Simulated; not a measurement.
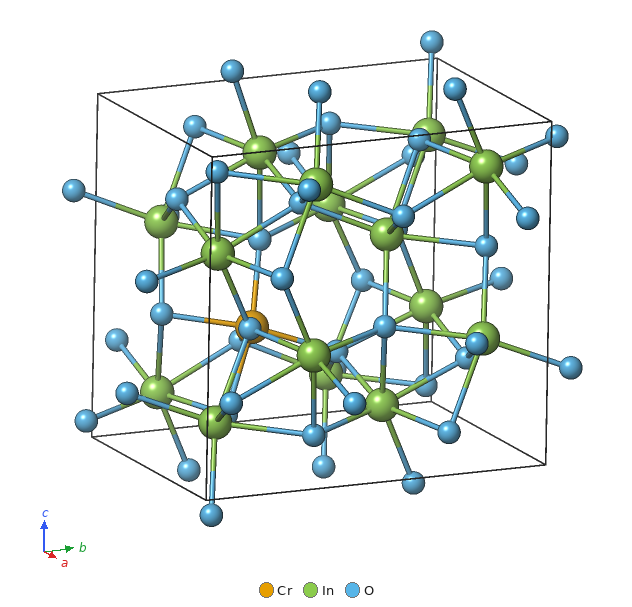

The figure gives a ball-and-stick picture of the atoms, viewed slightly off an axis. Lines trace the edges of the simulation cell. Some atoms of the next cells are drawn as well.

Cell constants: a = 7.97 Å, b = 7.97 Å, c = 7.97 Å, α = 87.00°, β = 87.00°, γ = 87.00°.

Bond cut-offs: Cr–O up to 2.59 Å, In–O up to 2.68 Å (cut-off distances).

The composition is CrIn₁₅O₂₄.

Q: What lattice type does the structure have?

A: Rhombohedral (trigonal R) lattice; the crystal system is trigonal.

Q: What surrounds each In atom?

A: Each In has six O at about 2.1 to 2.4 Å. Some metal-metal contacts may not be counted.

Q: What are the neighbours of Cr?

A: Six O in a distorted octahedral arrangement at about 2.0 to 2.1 Å. Some metal-metal contacts may not be counted.

Q: What is the dimensionality of the bonded network?

A: The bonds build a three-dimensional framework.

Origin of the cell: a structure as deposited in the Crystallography Open Database, repeated into a supercell with a point defect put in. The atoms were relaxed in a fixed cell with DFT, PBE, plane-wave PAW, scalar-relativistic.

At this level of theory the cell isn't at rest (compressed, at 5 GPa), so its distances can differ from those at equilibrium, the more so the softer the solid.

A run of the calculation behind this (40 atoms in its input) took 7.2 min of wall time on 4 threads of Arm Neoverse V1, with a peak memory of 3.2 GiB. Command: `dft run input.yaml --threads 4 --pin off --max-ram 8192MiB --backend cpu --events-out ev --progress --plain --runs-dir out`. The host was shared with other jobs. The program was a development build.
